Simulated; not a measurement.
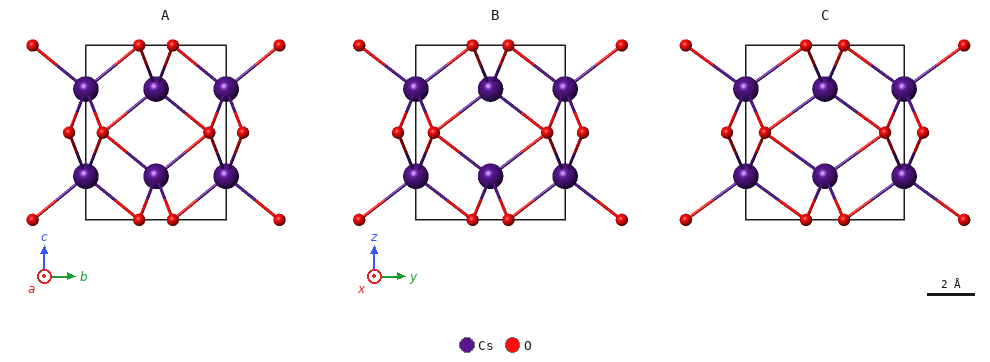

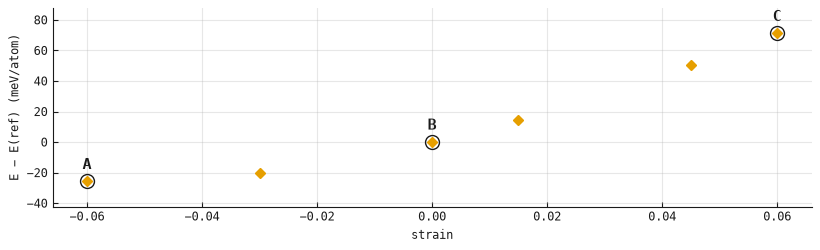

A scan of crystalline CsO (Immm): the cell is strained along y alone, with the atoms kept at their fractional coordinates. x, y and z are the Cartesian axes of the input. The lettered frames are marked on the plot. A ball-and-stick model of the conventional cell (2 times the calculation's cell), seen along the a axis. Lengths and directions refer to the drawn axes.

All numbers below come from an electronic-structure code, DFT LDA, scalar-relativistic, plane waves, PAW. Settings: plane-wave cutoff 420 eV; k-point mesh 8 × 8 × 8; occupations gaussian; smearing width 0.05 eV; no spin polarisation. Energies (free energies at the smearing named) are counted from the cell as listed in its source, which wasn't relaxed.

Q: Read off the main features of the energy profile.

A: Of the computed points the lowest is at the strain −0.06, −25.8 meV/atom. At the ends of the scan the energy is −25.8 meV/atom (−0.06) and 71.1 meV/atom (0.06). The unrelaxed reference is under a pressure of −3.8 GPa, which tilts the curve. The distortion keeps the space group Immm. At the strain −0.06 the cell of the drawing goes b 6.430 → 6.044 Å.

The computed points:

```csv
strain,E − E(ref) (meV/atom)
−0.060,−25.8
−0.030,−20.3
0.000,0.0
0.015,14.5
0.045,50.4
0.060,71.1
```

Timing: 6 of the runs behind this (LDA single point; inputs of 4 atoms) needed 13 to 15 s of wall time each (median 14 s), on one thread of Arm Neoverse V2 (where recorded). Launch command of the longest: `dft run input.yaml --threads 1 --pin off --max-ram 1228MiB --backend cpu --events-out ev --progress --plain --runs-dir out`. Some hosts were shared with other jobs. The program was a development build.
